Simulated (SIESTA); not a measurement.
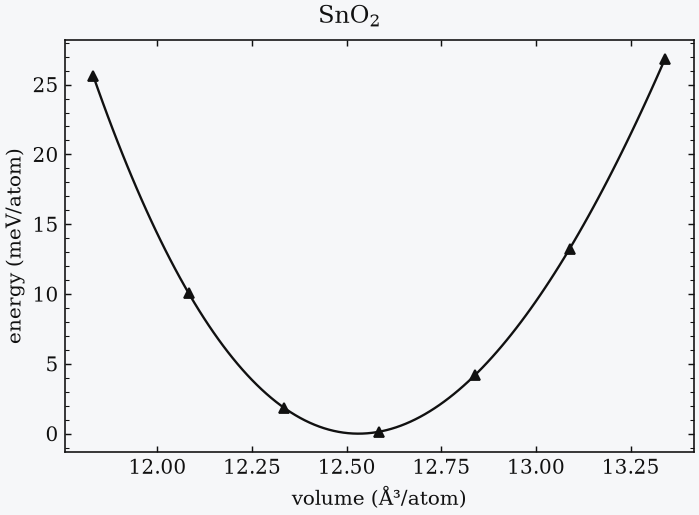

The plot gives the computed energy against volume for SnO₂, space group Pnnm (No. 58).

The given structure:
```
Sn O
1.0
     4.78800    0.00000    0.00000
     0.00000    4.86658    0.00000
     0.00000    0.00000    3.24090
Sn O
2 4
Direct
  0.00000 0.00000 0.00000
  0.50000 0.50000 0.50000
  0.70815 0.67896 0.00000
  0.20814 0.82104 0.50000
  0.79185 0.17896 0.50000
  0.29185 0.32104 0.00000
```

Computed with SIESTA 5.4.2: DFT in numerical atomic orbitals with pseudopotentials, no spin polarisation; energies at scaled volumes of the given cell, shape and fractions fixed, counted from the fit's minimum, third-order Birch-Murnaghan fit. Level: PBEsol.

k mesh 4×4×6; occupations Fermi–Dirac; smearing width 0.05 eV; potentials PseudoDojo 0.4 standard, converted to PSML, two zetas on semicore shells; program settings basis DZP, mesh cutoff 800 Ry.

This calculation gives: equilibrium volume 12.53 Å³/atom and bulk modulus 187 GPa.

Now the level changes from PBEsol to LDA. What happens?

The equilibrium volume falls from 12.53 to 12.18 Å³/atom (−2.8 %) and the bulk modulus rises from 187 to 204 GPa (+9.1 %).

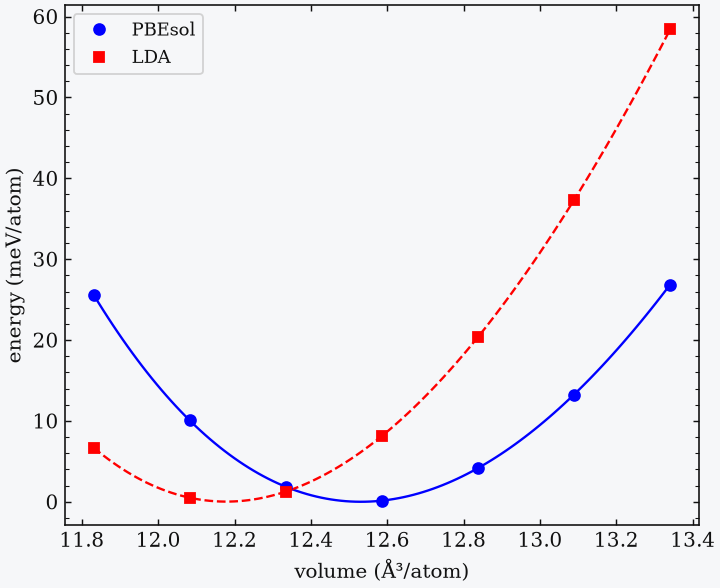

The two results together.

For both, limits of the calculation: mulliken charges of long orbitals; shape and atomic fractions are frozen while scaling, which makes layered, chain and framework solids too stiff.

V0 and the bulk modulus come from third-order Birch–Murnaghan fits.

Wall-clock times with 6 atoms in the input: LDA single point (7 runs), 1.9 to 2.3 min each; PBEsol single point (7 runs), 2 to 2.4 min each; LDA equation of state, 15 min; PBEsol equation of state, 15 min. They ran on one thread of Arm Neoverse V2. This isn't a like-for-like benchmark. The hosts were shared, so the times are rough.
